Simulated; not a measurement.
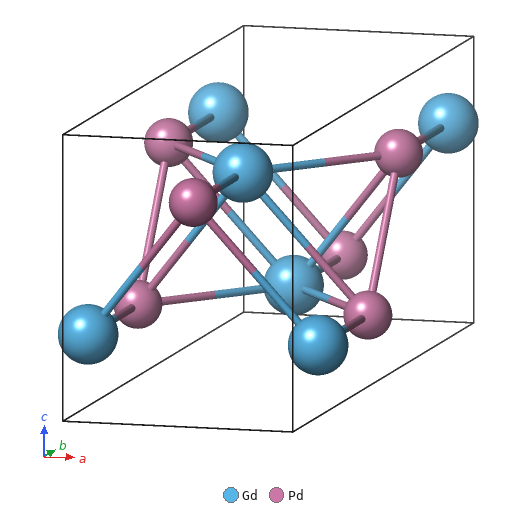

The figure gives a ball-and-stick picture of the atoms, viewed slightly off an axis. Lines trace the edges of the conventional unit cell.

Question: Find the formula by counting the atoms in the cell.

Answer: GdPd. The cell holds 4 Gd, 4 Pd, counting shared atoms by their share.

Question: What are the crystal system and the lattice centring?

Answer: Base-centred orthorhombic.

Question: Give the space group.

Answer: Cmcm (No. 63), with Gd on 4c and Pd on 4c.

Question: Describe the bonded network.

Answer: The bonds build a three-dimensional framework.

The structure was taken from a structure as deposited in the Crystallography Open Database. Earlier steps of the study may have refined or changed the cell and positions. It went into a calculation with the program.

Timing: the run behind this (4 atoms in its input) needed 6.6 min of wall time on 2 threads of Intel Xeon Platinum 8488C (Sapphire Rapids), with a peak memory of 1.6 GiB. The host was shared with other jobs. The program was a development build.
